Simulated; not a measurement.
**ZrAu2: densities and their changes**

Space group I4/mmm; the calculation finds a residual pressure of about −8 GPa at this fixed cell. The cell comes from a database of computed structures, not from a measurement.

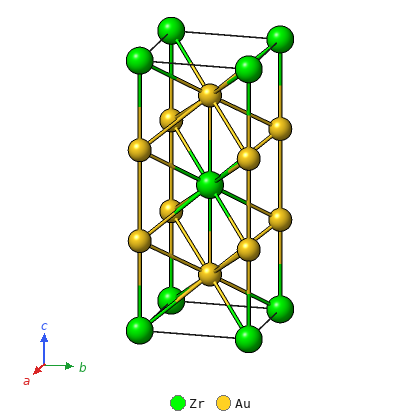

The conventional cell.

Input file:

```
crystal:
  lattice:
    - [-1.78522135, 1.78522135, 4.41547012]
    - [1.78522135, -1.78522135, 4.41547012]
    - [1.78522135, 1.78522135, -4.41547012]
  atoms:
    - { symbol: Zr, position: [0.0, 0.0, 0.0] }
    - { symbol: Au, position: [0.66831812, 0.66831812, 0.0] }
    - { symbol: Au, position: [0.33168188, 0.33168188, 0.0] }
basis:
  ecutwfc: 420
  fft_grid_basis: typed
kpoints:
  mp_grid: { grid: [14, 14, 14] }
hamiltonian:
  xc: lda
scf:
  occupations: { method: gaussian, width: 0.05 }
output:
  forces: true
  stress: true
  eigenvalues: true
  bader: true
  write_density: true
  volumetric_format: npy
  elf: true
```

Launched as:

```sh
dft run input.yaml --threads 1 --pin off --max-ram 2560MiB --backend cpu --events-out ev --progress --plain --runs-dir out
```

The picture shows the conventional cell (a = 3.57 Å, b = 3.57 Å, c = 8.83 Å, α = 90.00°, β = 90.00°, γ = 90.00°).

All numbers below come from an electronic-structure code, DFT LDA, scalar-relativistic, plane waves, PAW.

Core electrons are frozen (PAW), so the maps are meaningful between the atoms, not at the nuclei.

## 1. Bonding charge

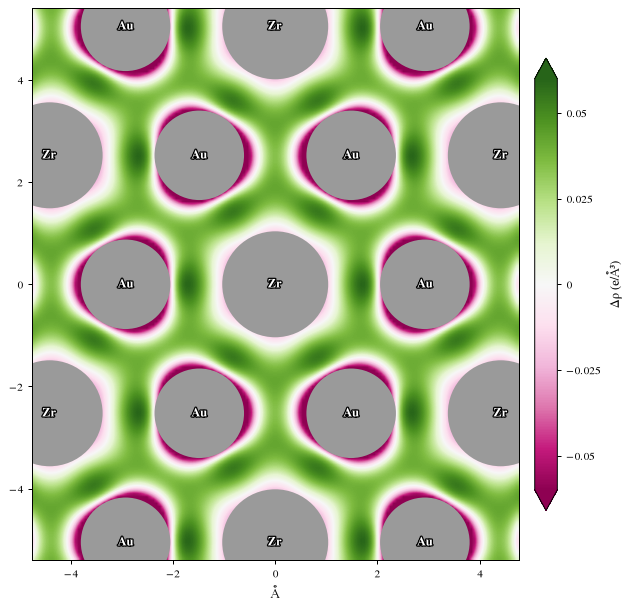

*Bonding charge density, ρ(crystal) − Σ ρ(neutral atoms): a map on the (110) plane of the conventional cell, with grey discs over the atomic cores. Cores are masked to 1.0 Å (Zr) and 0.9 Å (Au).*

Read the map: where is density gained and where lost?

Au–Au (2.91 Å): Δρ is +0.03 e/Å³ at the midpoint.
- Au–Zr (2.93 Å): Δρ is +0.04 e/Å³ at the midpoint.
- Zr–Zr (3.57 Å): Δρ is about zero at the midpoint (this contact isn't in the plane drawn).
- Over the whole cell, outside the masked cores, the largest gain, 0.06 e/Å³, lies 1.2 Å from a gold nucleus and 1.7 Å from a zirconium one, and the largest loss lies at the edge of the masked core of Au.
- In all about 0.30 e an atom is rearranged against the free atoms.
- Bader charges: Zr +1.63 and Au −0.82 e. Among metals such charges hang on how the charge between the atoms is shared out.

## 2. States by energy

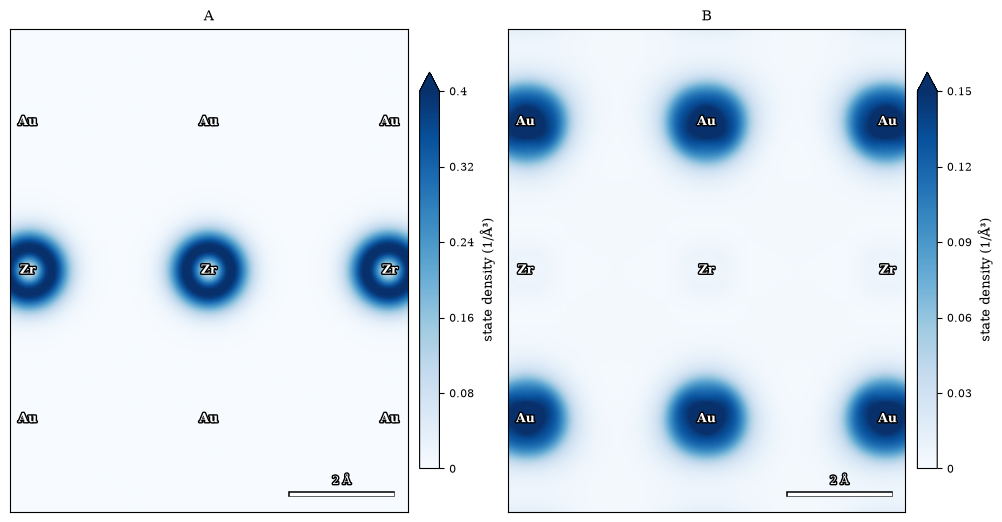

ZrAu2: densities of the states in two energy windows, on the (100) plane of the conventional cell.

Match the panels to the energy ranges (zero at the Fermi level): −27.80 to −27.53 eV and −6.2 to −3.1 eV.

Panel A: −27.80 to −27.53 eV, a separate group of bands (semicore or deep states), mainly Zr 4p (over 95 %).
Panel B: −6.2 to −3.1 eV, the middle third of the occupied valence band, mainly Au 5d (90 %).
The characters are Löwdin shares on a minimal set of atomic orbitals.

## 3. Doping

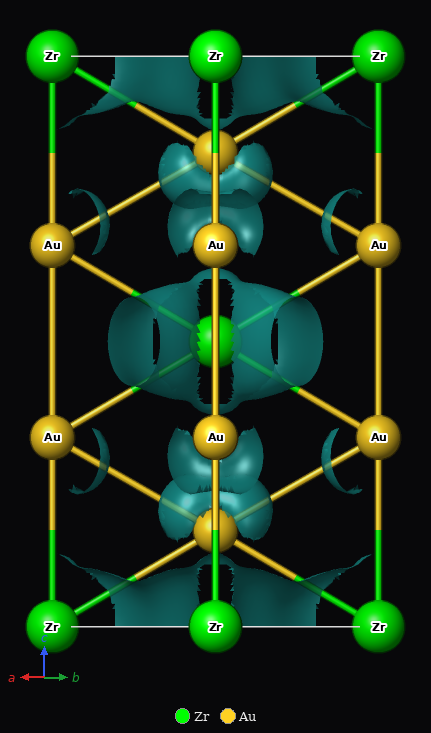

*Where the extra electron sits when 0.5 electron is added to the 3-atom cell of the calculation (uniform compensating background, atoms fixed); the change of density for each carrier, counted positive where the carrier is: teal surfaces at +0.02, none at −0.02 1/Å³, in the conventional cell seen along [110] (the regions close to the nuclei are left out). Cores are masked to 1.0 Å (Zr) and 0.9 Å (Au).*

Where does the doped charge go?

Summed over atomic cells sized by the Bader volumes, the added electron divides as Au about 65 % and Zr about 35 %; the most favoured element is Zr, which fills 25 % of the volume.
- Over the whole cell, outside the cores, it is densest at the edge of the masked core of Zr.
- The counter-flow of charge adds up to under 0.1 e for each carrier.
- These are shares of the net change, screening included; the states that take the carrier can be more concentrated.
- This is very heavy doping, far beyond the dilute limit.

## 4. Change of volume

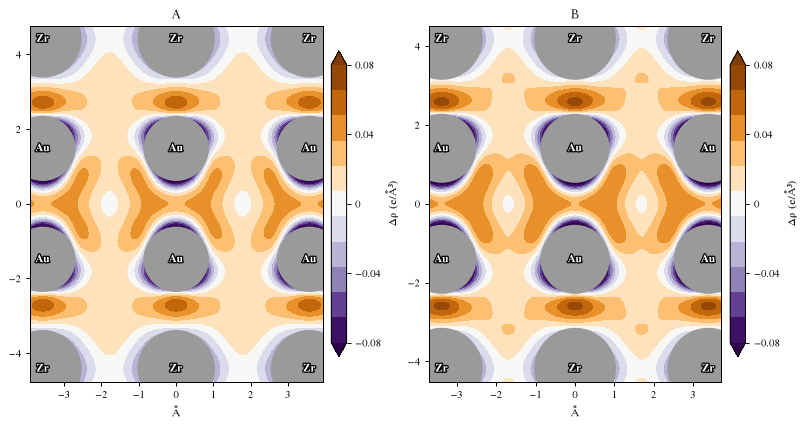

ZrAu2: deformation density on the (010) plane of the conventional cell at two volumes, with the same fractional coordinates and one colour scale. Grey discs cover the cores.

Which panel is the larger cell, by how much, and what changes?

A is the larger cell: B has 85 % of the volume of A.
- From A to B, Au–Au goes from 2.91 to 2.75 Å, and Δρ at its midpoint from +0.03 to +0.04 e/Å³.
- From A to B, Au–Zr goes from 2.93 to 2.78 Å, and Δρ at its midpoint from +0.04 to +0.06 e/Å³.
- The pressure is −8 GPa in A and 27 GPa in B.
- The rearranged charge is 0.30 e an atom in A and 0.30 e in B.

## 5. Putting it together

The two pressures give a mean stiffness −ΔP/Δln V of about 215 GPa over this range, with the atoms held at their fractional positions.

Timing: 4 timed runs behind this (inputs of 3 atoms) needed 22 to 50 s of wall time each, on one thread of Arm Neoverse V1. The hosts were shared, and the program was a development build.
